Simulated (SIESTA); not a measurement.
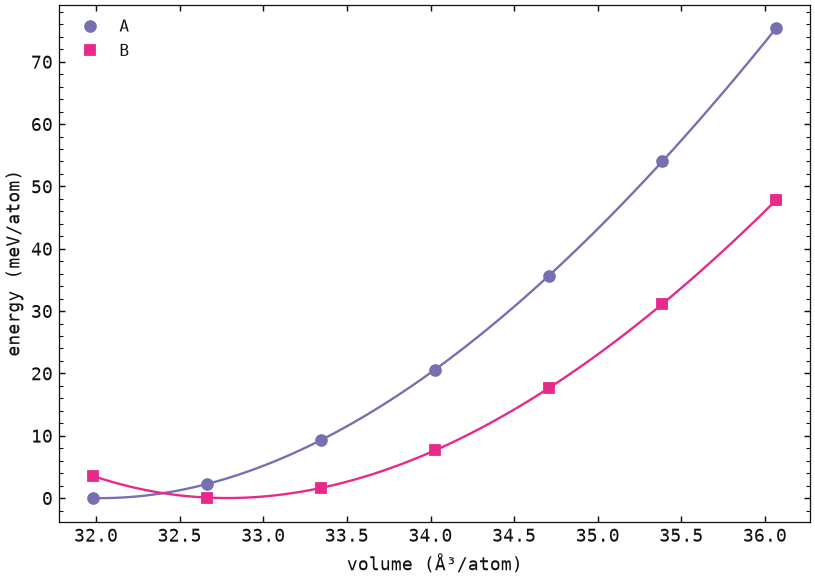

The figure compares two calculations of the energy against volume, each curve from its own zero. The first is for Bi, space group C2/m (No. 12).

The cell holds 2 atoms.

Calculation (SIESTA 5.4.2): DFT in numerical atomic orbitals with pseudopotentials, no spin polarisation; energies at scaled volumes of the given cell, shape and fractions fixed, counted from the fit's minimum, third-order Birch-Murnaghan fit. Level: LDA.

```
         setting                                                                     value
          k mesh                                                                     6×6×9
     occupations                                                               Fermi–Dirac
  smearing width                                                                   0.05 eV
      potentials  PseudoDojo 0.4 standard, converted to PSML, two zetas on semicore shells
program settings                                             basis DZP, mesh cutoff 500 Ry
```

In the second, the level changes from LDA to PBEsol.

> Which of A and B is the second calculation, and what did the change do?

B. The equilibrium volume rises from 32.02 to 32.78 Å³/atom (+2.4 %) and the bulk modulus falls from 59.1 to 55.6 GPa (−5.9 %).

For LDA, limits of the calculation: the fit and the printed pressures may not fully agree, or the minimum may lie near the end of the range; mulliken charges mean little with such far-reaching orbitals; spin-orbit coupling left out, heavy elements; the atomic fractions, and in a volume scan the shape, are frozen while scaling, which makes layered, chain and framework solids too stiff.

For PBEsol, limits of the calculation: mulliken charges mean little with such far-reaching orbitals; spin-orbit coupling left out, heavy elements; the atomic fractions, and in a volume scan the shape, are frozen while scaling, which makes layered, chain and framework solids too stiff.

V0 and the bulk modulus come from third-order Birch–Murnaghan fits.

Wall-clock times with 2 atoms in the input: LDA single point (7 runs), 24 to 27 s each; PBEsol single point (7 runs), 26 to 29 s each; LDA equation of state, 3 min; PBEsol equation of state, 3.2 min. They ran on one thread of Arm Neoverse V1. This isn't a like-for-like benchmark. The hosts were shared, so the times are rough.
